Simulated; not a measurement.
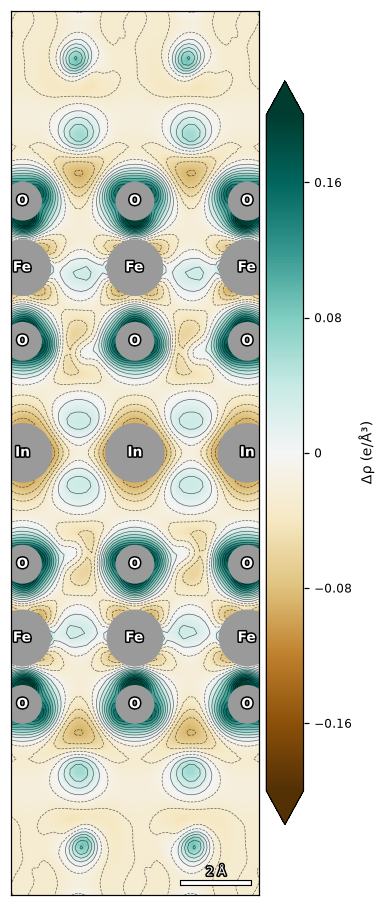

*InFe₂O₄. Deformation density (self-consistent density less superposed neutral spherical atoms): a map on the (010) plane of the conventional cell, with grey discs over the atomic cores. Cores are masked to 0.9 Å (In), 0.9 Å (Fe) and 0.6 Å (O).*

Space group R-3m; the calculation finds a residual pressure of about 2 GPa at this fixed cell; spin-polarised. Net moment 9.0 μB in the 7-atom cell of the calculation; other magnetic orders weren't tried. Effective Hubbard U: 5.3 eV on Fe d. Another magnetic order may lie lower. The cell comes from a database of computed structures, not from a measurement.

These are results of DFT PBE+U, scalar-relativistic, plane waves, PAW, not measurements.

In a PAW calculation such maps are meaningful between the atoms, not at the nuclei.

What does the deformation density say about the bonding?

Fe–O (1.99 Å): Δρ is +0.08 e/Å³ at the midpoint (close to a masked core, so read it with care). In–O (2.24 Å): Δρ is +0.012 e/Å³ at the midpoint (close to a masked core, so read it with care) (this contact isn't in the plane drawn). Fe–Fe (3.19 Å): Δρ is −0.018 e/Å³ at the midpoint (this contact isn't in the plane drawn). In–In (3.40 Å): Δρ is −0.017 e/Å³ at the midpoint. Over the whole cell, outside the masked cores, the largest gain lies at the edge of the masked core of O, and the largest loss lies at the edge of the masked cores of In and Fe. The rearranged charge, half the integral of |Δρ|, is about 0.31 e an atom. Bader charges: In +1.83, Fe +1.62 and O −1.27 e.

The SCF state may not be the lowest one: other magnetic or orbital orders weren't excluded.

The run took 14 min on 2 threads of Arm Neoverse N1 (shared host), peak memory 2.1 GiB.
